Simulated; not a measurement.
Fermi surface of LaGa (Cmcm) from first principles.

Input file:

```yaml
crystal:
  lattice:
    - [2.29504059, -5.7218059, 0.0]
    - [2.29504059, 5.7218059, 0.0]
    - [0.0, 0.0, 4.25725253]
  atoms:
    - { symbol: La, position: [0.86046027, 0.13953973, 0.75] }
    - { symbol: La, position: [0.13953973, 0.86046027, 0.25] }
    - { symbol: Ga, position: [0.56721559, 0.43278441, 0.75] }
    - { symbol: Ga, position: [0.43278441, 0.56721559, 0.25] }
basis:
  ecutwfc: 420
kpoints:
  mp_grid: { grid: [10, 10, 10] }
hamiltonian:
  xc: pbe
scf:
  occupations: { method: gaussian, width: 0.05 }
output:
  forces: true
  eigenvalues: true
  eigenstates:
    nscf_kmesh: { grid: [12, 12, 12] }
    top_band: c12
    de_dk: true
    localisation: true
  stress: true
checkpoint:
  write: ck
  compress: false
  write_wavefunctions: false
  write_every: 100000
magnetization:
  noncollinear: true
  spin_orbit: true
```

Command:

```sh
dft run input.yaml --threads 1 --pin off --max-ram 3072MiB --backend cpu --events-out ev --progress --plain --runs-dir out
```

The calculation used an electronic-structure code, DFT PBE, spin-orbit coupling, plane waves, PAW; levels and slopes on a k mesh at the converged density. Non-magnetic. With an inversion centre and no moment every band is doubly degenerate; a pair is shown and named once. Mesh 12×12×12, interpolated with the band slopes. The geometry was not relaxed. The cell comes from a database of computed structures, not from a measurement.

Two doubly degenerate bands cross the Fermi level; this is a three-dimensional metal. Band pair 51/52 ends within 15 meV of the level without crossing it. The density of states at the Fermi level is 3.8 states/eV per primitive cell. The intraband plasma frequencies along the cartesian axes x, y and z of the cell as given are 1.6, 2.1 and 2.2 eV.

Band pair 47/48: two hole pockets on the Σ₀–Γ line (each 3.3 % of the zone), two hole pockets on the Γ–Z line, no more than about three mesh steps wide (each 0.04 % of the zone) and specks under 0.04 % of the zone, which the mesh doesn't resolve and which may come from the interpolation; mean Fermi speed 3.8 × 10⁵ m/s.
Band pair 49/50: one electron pocket in a ring or shell around Z (6.4 % of the zone), one electron pocket centred at Y, no more than about three mesh steps wide (0.16 % of the zone) and four electron pockets away from the named points and lines, no more than about three mesh steps wide (each 0.04 % of the zone), only 40 meV deep; weight La (71 %) and Ga (29 %).
A pocket cut by a face of the zone is counted once with the part on the opposite face.
Weights are shares of the states' density in the atoms' Voronoi cells.
The shape of the surface of band pair 49/50 changes its kind within 0.04 eV of this level, so small parts may appear, vanish, join or separate.

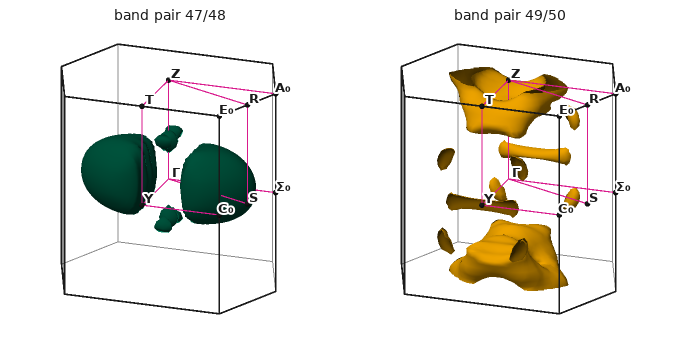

Each panel holds one band. The brighter face of a sheet looks towards empty states.

A band edge lies within 0.03 eV of the Fermi level, so pockets and density of states there aren't settled. The mesh is coarse (steps of 0.12 Å⁻¹). Necks and pockets thinner than about two mesh steps aren't resolved, so separate pockets may in truth be joined.

Cost: 14 min on 1 thread of Intel(R) Xeon(R) Platinum 8488C (Sapphire Rapids), on a shared host, peak memory 1.9 GiB.
